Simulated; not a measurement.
Geometry relaxation, with input and output: SiO2 (part 2 of 2)

SiO2 (12 atoms in the cell); DFT r2SCAN, scalar-relativistic, plane waves, PAW; cutoff 500 eV, 4×6×6 k-mesh, Gaussian smearing of 0.02 eV. The structure derives from a Materials Project entry. The run did not end well. It belongs to a series of runs on one base structure; here: biaxial strain in the a-b plane, c and atoms relaxed: +2.0 %.

Geometry of the input (Å; fractional positions):
```
8.4572  0.0000  0.0000
0.0000  4.4847  2.5385
0.0000  -4.4164  2.4178
Si 0.9371  0.6695  0.3401
Si 0.4371  0.3397  0.6687
Si 0.5629  0.6695  0.3401
Si 0.0629  0.3397  0.6687
O  -0.0042  0.5944  0.5984
O  0.5348  0.0265  0.4638
O  0.2500  0.2776  0.5848
O  0.4611  0.4619  0.0303
O  0.7500  0.5922  0.2668
O  0.0389  0.4619  0.0303
O  0.5042  0.5944  0.5984
O  0.9652  0.0265  0.4638
```

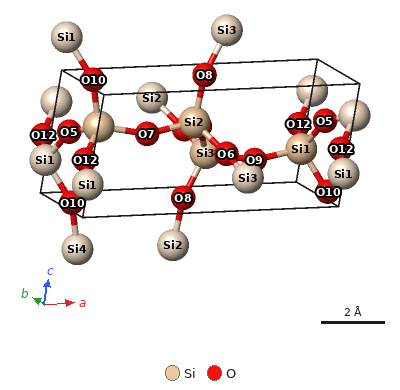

The geometry at step 3 of the log (ball-and-stick view of the cell of the calculation, seen slightly off an axis; neighbours outside the cell are drawn fainter; atoms are numbered from 1 in the order of the input).

**Output, continued**
```
SCF iter   1: F=—  HF=-7120.257499 eV  |F-HF|=—  |Δ(HF+E_count)|=         —  Δρ=1.37e-4  dr2=1.22e-6  dr2_τ=1.75e-6  ethr=2.07e-7  ⟨swp⟩=4.5  Hψ=22196  notcnv=0
preconditioner: auto → Resta (q_TF=auto, 2.277 Å⁻¹)  ε∞=2.5  [insulator: Δε(μ)=6.267 eV  Ē_g=17.690 eV  σ=0.020 eV  W_gap=1.00  n_scr=36 (ndim 8)  ℏωp=21.6 eV  f_vac=0.284  D(μ)=0.00/eV (n_scr^D=0)  ε∞_Penn≈2.5]
SCF iter   2: F=—  HF=-7120.259678 eV  |F-HF|=—  |Δ(HF+E_count)|=   2.18e-3  Δρ=6.92e-5  dr2=3.05e-7  dr2_τ=5.43e-6  ethr=1.91e-9  ⟨swp⟩=3.1  Hψ=6026  notcnv=0
SCF iter   3: F=—  HF=-7120.259649 eV  |F-HF|=—  |Δ(HF+E_count)|=   2.96e-5  Δρ=1.98e-5  dr2=4.86e-8  dr2_τ=4.28e-7  ethr=4.77e-10  ⟨swp⟩=2.6  Hψ=5292  notcnv=0
SCF iter   4: F=—  HF=-7120.259641 eV  |F-HF|=—  |Δ(HF+E_count)|=   7.10e-6  Δρ=2.67e-6  dr2=1.75e-9  dr2_τ=7.35e-9  ethr=7.60e-11  ⟨swp⟩=2.0  Hψ=4542  notcnv=0
SCF iter   5: F=—  HF=-7120.259641 eV  |F-HF|=—  |Δ(HF+E_count)|=   9.20e-8  Δρ=3.69e-7  dr2=4.29e-10  dr2_τ=2.29e-11  ethr=2.74e-12  ⟨swp⟩=2.0  Hψ=4560  notcnv=0
SCF iter   6: F=—  HF=-7120.259641 eV  |F-HF|=—  |Δ(HF+E_count)|=   2.26e-9  Δρ=2.56e-7  dr2=1.58e-10  dr2_τ=1.10e-11  ethr=1.00e-12  ⟨swp⟩=2.0  Hψ=3855  notcnv=0
SCF iter   7: F=—  HF=-7120.259641 eV  |F-HF|=—  |Δ(HF+E_count)|=  4.07e-10  Δρ=9.35e-8  dr2=2.72e-11  dr2_τ=1.36e-12  ethr=1.00e-12  ⟨swp⟩=2.0  Hψ=3004  notcnv=0
```

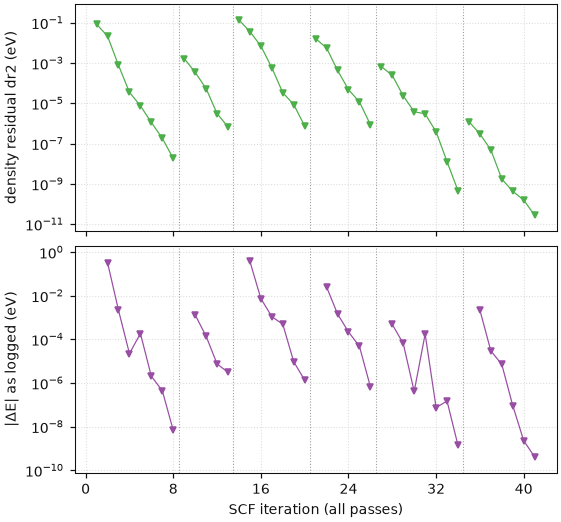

Convergence of the self-consistent field: density residual dr2 and size of the energy change against the SCF iteration. Dotted lines part the SCF passes that the log prints in full.

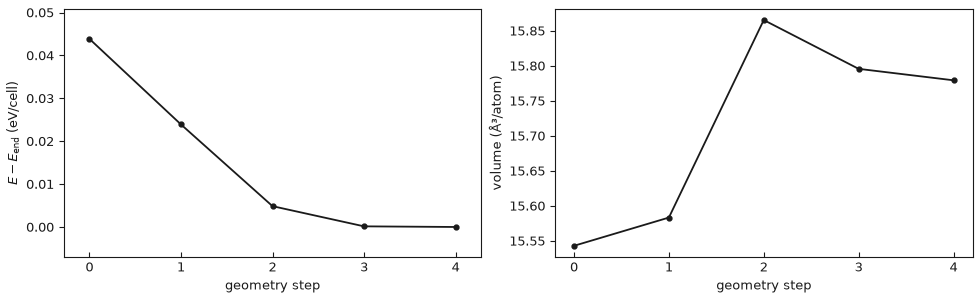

Progress of the relaxation, step by step (the first geometry is step 0 here and step 1 in the log).

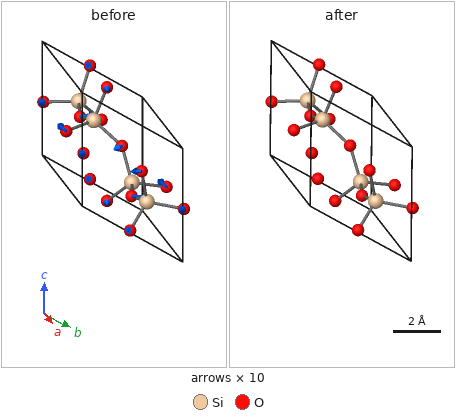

Before (left) and after (right) the relaxation, at one scale (ball-and-stick view of the cell of the calculation, with bonded neighbours outside it, seen slightly off an axis). The blue arrows give the displacements (without the part carried along by the change of the cell), magnified 10 times. The run was cut off at its time limit before it had confirmed the relaxation, so the last structure need not be the relaxed one. The atom that moves furthest relative to the cell is O9 (0.080 Å). Largest moves by element: O 0.080 Å, Si 0.003 Å. Cell: a stays at 8.457 Å, b stays at 5.153 Å, c 5.035 → 5.058 Å (+0.5 %), α 121.8° → 120.8°. Volume +1.5 %. Among the contacts that change: Si2–O11 1.631 → 1.615 Å, Si2–O8 1.595 → 1.611 Å, Si1–O9 1.626 → 1.613 Å, Si1–O10 1.600 → 1.611 Å. Among the angles that change: Si2–O6–Si3 150.8° → 155.5°, Si1–O9–Si3 153.4° → 157.3°, Si2–O7–Si4 153.6° → 157.1°. The space group stays Pm (No. 6). The energy falls by 43.9 meV per cell of the calculation in 4 geometry steps. The largest force component goes from 0.73 to 0.00084 eV/Å. The pressure goes from −1.65 to −1.14 GPa. (Atoms are counted from 1 in the order of the input.)

```
Step cancelled. What follows is not a result of the run: it is the report of the last solve that finished, which converged after 8 SCF iterations.
Free energy (F): -7120.258815 eV
Harris-Foulkes:  -7120.258815 eV  (|F-HF|=6.29e-10)
Internal energy: -7120.258815 eV  (E = F + TS)
E sigma→0 (E₀):  -7120.258815 eV
Fermi energy:    3.254822 eV
--- Per-component energies (eV) ---
  E_band       = -449.740763
  E_kinetic    = 1619.304306
  E_local      = -4931.685712  (includes V_loc(G=0)·N_el)
  E_nonlocal   = 471.462900
  E_hartree    = 1850.524765
  E_xc         = -799.209320
  E_vxc        = -1058.319033  (∫ρ·V_xc dr)
  E_paw        = -3367.848149  (= ΣΔE_a)
  E_vpaw       = -318.572759  (= ΣTr[D̂ρ^β])
  E_aug_tail   = 0.009162  (compensation charges beyond the density's cutoff)
  E_vtau       = 67.010831  (kinetic-family band-sum trace: ∫τ·v_τ [+ j·A + Jᵃ·Aᵃ] dr)
  E_ewald      = -1962.255510
  E_core_change = -0.561259  (= ΣΔE_core)
  E_smearing   = -0.000000  (= −TS)
  E_closure    = 0.000000  (closes the sum)
  Σ components = -7120.258815   (vs F -7120.258815, Δ=0.00e0)
--- Forces (eV/Å), atoms counted from 1 ---
  atom   1  Si     0.00003298     0.00001182    -0.00034597
  atom   2  Si    -0.00003575     0.00009446     0.00019559
  atom   3  Si    -0.00003298     0.00001182    -0.00034597
  atom   4  Si     0.00003575     0.00009446     0.00019559
  atom   5  O     -0.00041495    -0.00017338     0.00030037
  atom   6  O     -0.00015208     0.00012417    -0.00024642
  atom   7  O      0.00000000     0.00083589     0.00032210
  atom   8  O     -0.00027119    -0.00055928    -0.00003880
  atom   9  O      0.00000000     0.00015644    -0.00001334
  atom  10  O      0.00027119    -0.00055928    -0.00003880
  atom  11  O      0.00041495    -0.00017338     0.00030037
  atom  12  O      0.00015208     0.00012417    -0.00024642
  max |Σ_I F_I| component: 3.83e-5 eV/Å
--- Stress (GPa, compression-positive) ---
       -1.870408      -0.000000      -0.000000
       -0.000000      -1.259099      -0.693080
       -0.000000      -0.693088      -0.450781
  P = ⅓ Tr σ = -1.1934 GPa (-11.934 kbar)
--- Band table (eV; the first three rows and the last of 60) ---
  k-point 0: bands = ["-20.1799", "-19.7682", "-18.7963", "-18.1916", "-18.1667", "-18.1644", "-18.1432", "-18.1241", "-9.5438", "-8.4529", "-6.2784", "-5.7002", "-5.6425", "-5.5628", "-5.3962", "-5.2732", "-2.8867", "-2.5959", "-2.3324", "-2.1675", "-2.0087", "-1.7537", "-1.7358", "-1.7253", "-1.6722", "-1.6308", "-0.7474", "-0.6566", "-0.4214", "-0.1885", "0.0488", "0.1239", "6.3821", "8.8810", "9.0999", "9.9316", "10.2306", "10.7346", "10.9154", "11.3010", "11.4555", "11.5120", "12.5427", "12.7458"]
  k-point 1: bands = ["-20.1060", "-19.6876", "-18.8818", "-18.2515", "-18.1953", "-18.1723", "-18.1656", "-18.1591", "-9.3502", "-8.2630", "-6.5275", "-5.7576", "-5.5918", "-5.5384", "-5.2991", "-5.1719", "-2.9140", "-2.6257", "-2.3533", "-2.2084", "-2.0039", "-1.9564", "-1.8116", "-1.7198", "-1.5757", "-1.5098", "-0.9360", "-0.7233", "-0.4606", "-0.2340", "-0.0510", "0.1018", "6.7481", "9.1896", "9.2177", "9.9765", "10.3681", "10.7390", "10.7442", "11.1936", "11.5656", "11.7677", "12.1851", "12.3741"]
  k-point 2: bands = ["-19.9086", "-19.4708", "-19.1115", "-18.5507", "-18.2018", "-18.1908", "-18.1765", "-18.1739", "-8.8725", "-7.7998", "-7.0445", "-6.0304", "-5.4684", "-5.4049", "-5.1270", "-5.0224", "-2.9630", "-2.6919", "-2.4221", "-2.3684", "-2.3279", "-1.9419", "-1.9071", "-1.6328", "-1.3845", "-1.3101", "-1.2179", "-0.8558", "-0.6175", "-0.3699", "-0.3304", "0.0896", "7.6724", "9.4944", "9.8512", "9.9484", "10.3155", "10.6865", "10.8494", "10.9649", "11.4903", "11.7588", "12.0946", "12.5679"]
  k-point 59: bands = ["-19.6214", "-19.6209", "-18.9464", "-18.9454", "-18.1949", "-18.1931", "-18.1721", "-18.1683", "-8.2041", "-8.1997", "-6.5463", "-6.5430", "-5.2550", "-5.2259", "-5.2073", "-5.1591", "-2.7972", "-2.7572", "-2.4032", "-2.3450", "-2.2880", "-2.2044", "-1.9342", "-1.8758", "-1.6701", "-1.6317", "-0.9664", "-0.9153", "-0.5514", "-0.5246", "-0.1649", "-0.1291", "9.0613", "9.1429", "9.2964", "9.4040", "10.6314", "10.6834", "11.2681", "11.3798", "11.6444", "11.8608", "12.3926", "12.5267"]
End of that report.
Error: SIGTERM received: cancelled by the caller after 7 completed SCF iterations
```

**Trajectory as extended XYZ (Å, eV, eV/Å), 5 frames, from step=1 to step=5**
```
12
Lattice="8.4572 0.0000 0.0000 0.0000 4.4847 2.5385 0.0000 -4.4164 2.4178" Properties=species:S:1:pos:R:3:forces:R:3 step=1 energy=-7120.21496 pressure_GPa=-1.65
Si    7.9252    1.5007    2.5218   -0.4864  -0.1578   0.4205
Si    3.6967   -1.4300    2.4790   -0.3134   0.7285  -0.3876
Si    4.7606    1.5007    2.5218    0.4864  -0.1578   0.4205
Si    0.5320   -1.4300    2.4790    0.3134   0.7285  -0.3876
O    -0.0353    0.0231    2.9557    0.1106  -0.3198  -0.1130
O     4.5233   -1.9292    1.1886    0.0058  -0.1307  -0.1908
O     2.1143   -1.3378    2.1188    0.0000   0.0380   0.1110
O     3.8994    1.9380    1.2457   -0.0650  -0.1657   0.1324
O     6.3429    1.4777    2.1485    0.0000   0.0531   0.1662
O     0.3292    1.9380    1.2457    0.0650  -0.1657   0.1324
O     4.2639    0.0231    2.9557   -0.1106  -0.3198  -0.1130
O     8.1626   -1.9292    1.1886   -0.0058  -0.1307  -0.1908
12
Lattice="8.4572 0.0000 0.0000 0.0000 4.4813 2.5444 0.0000 -4.4151 2.4272" Properties=species:S:1:pos:R:3:forces:R:3 step=2 energy=-7120.23491 pressure_GPa=-1.87
Si    7.9235    1.4977    2.5321   -0.2884  -0.0705   0.2293
Si    3.6945   -1.4281    2.4839   -0.1887   0.4376  -0.2136
Si    4.7624    1.4977    2.5321    0.2884  -0.0705   0.2293
Si    0.5341   -1.4281    2.4839    0.1887   0.4376  -0.2136
O    -0.0341    0.0197    2.9607    0.0656  -0.2047  -0.0914
O     4.5208   -1.9305    1.1924   -0.0279  -0.1080  -0.1198
O     2.1143   -1.3355    2.1258    0.0000   0.0222   0.0875
O     3.9015    1.9381    1.2498   -0.0109  -0.0824   0.0818
O     6.3429    1.4761    2.1631    0.0000   0.0333   0.1400
O     0.3272    1.9381    1.2498    0.0109  -0.0824   0.0818
O     4.2627    0.0197    2.9607   -0.0656  -0.2047  -0.0914
O     8.1650   -1.9305    1.1924    0.0279  -0.1080  -0.1198
12
Lattice="8.4572 0.0000 0.0000 0.0000 4.4675 2.5685 0.0000 -4.4264 2.4940" Properties=species:S:1:pos:R:3:forces:R:3 step=3 energy=-7120.25396 pressure_GPa=-0.40
Si    7.9244    1.4902    2.5700   -0.0155   0.0100   0.0028
Si    3.6952   -1.4463    2.5376   -0.0074  -0.0056   0.0002
Si    4.7615    1.4902    2.5700    0.0155   0.0100   0.0028
Si    0.5334   -1.4463    2.5376    0.0074  -0.0056   0.0002
O    -0.0449    0.0014    2.9436   -0.0132   0.0074   0.0700
O     4.4544   -1.9760    1.2223    0.0211   0.0229  -0.0102
O     2.1143   -1.3591    2.2474    0.0000   0.0258  -0.0449
O     3.9571    1.9642    1.2615   -0.0412  -0.0411  -0.0208
O     6.3429    1.4999    2.2688    0.0000  -0.0131  -0.0391
O     0.2715    1.9642    1.2615    0.0412  -0.0411  -0.0208
O     4.2735    0.0014    2.9436    0.0132   0.0074   0.0700
O     8.2314   -1.9760    1.2223   -0.0211   0.0229  -0.0102
12
Lattice="8.4572 0.0000 0.0000 0.0000 4.4666 2.5701 0.0000 -4.4152 2.4773" Properties=species:S:1:pos:R:3:forces:R:3 step=4 energy=-7120.25867 pressure_GPa=-1.14
Si    7.9240    1.4916    2.5654   -0.0040   0.0035   0.0013
Si    3.6948   -1.4362    2.5272   -0.0016  -0.0005  -0.0008
Si    4.7619    1.4916    2.5654    0.0040   0.0035   0.0013
Si    0.5338   -1.4362    2.5272    0.0016  -0.0005  -0.0008
O    -0.0606    0.0003    2.9640   -0.0012  -0.0009   0.0026
O     4.4563   -1.9562    1.2057   -0.0013   0.0002  -0.0020
O     2.1143   -1.3245    2.2279    0.0000   0.0041  -0.0018
O     3.9394    1.9378    1.2541   -0.0025  -0.0040  -0.0005
O     6.3429    1.5097    2.2486    0.0000  -0.0005   0.0007
O     0.2893    1.9378    1.2541    0.0025  -0.0040  -0.0005
O     4.2892    0.0003    2.9640    0.0012  -0.0009   0.0026
O     8.2296   -1.9562    1.2057    0.0013   0.0002  -0.0020
12
Lattice="8.4572 0.0000 0.0000 0.0000 4.4662 2.5708 0.0000 -4.4121 2.4733" Properties=species:S:1:pos:R:3:forces:R:3 step=5 energy=-7120.25882 pressure_GPa=-1.14
Si    7.9239    1.4920    2.5646    0.0000   0.0000  -0.0003
Si    3.6946   -1.4338    2.5250    0.0000   0.0001   0.0002
Si    4.7620    1.4920    2.5646    0.0000   0.0000  -0.0003
Si    0.5340   -1.4338    2.5250    0.0000   0.0001   0.0002
O    -0.0658   -0.0005    2.9655   -0.0004  -0.0002   0.0003
O     4.4531   -1.9534    1.2016   -0.0002   0.0001  -0.0002
O     2.1143   -1.3154    2.2273    0.0000   0.0008   0.0003
O     3.9371    1.9327    1.2526   -0.0003  -0.0006   0.0000
O     6.3429    1.5146    2.2474    0.0000   0.0002   0.0000
O     0.2915    1.9327    1.2526    0.0003  -0.0006   0.0000
O     4.2944   -0.0005    2.9655    0.0004  -0.0002   0.0003
O     8.2327   -1.9534    1.2016    0.0002   0.0001  -0.0002
```

**Outcome**

```csv
quantity,value
outcome,stopped at the time limit
space group (tolerance 0.01 Å),Pm (6)
final cell,"a = 8.457 Å, b = 5.153 Å, c = 5.058 Å, α = 120.80°, β = 90.00°, γ = 90.00°"
wall time,7.5 min (CPU time 15 min)
peak memory,1.1 GiB
```

**Diagnosis**

The run was cut off by its time limit, so the output is incomplete.

Hardware used: 2 threads of Intel Xeon at 2.5 GHz (Skylake/Cascade Lake). The host was shared, and the program was a development build.
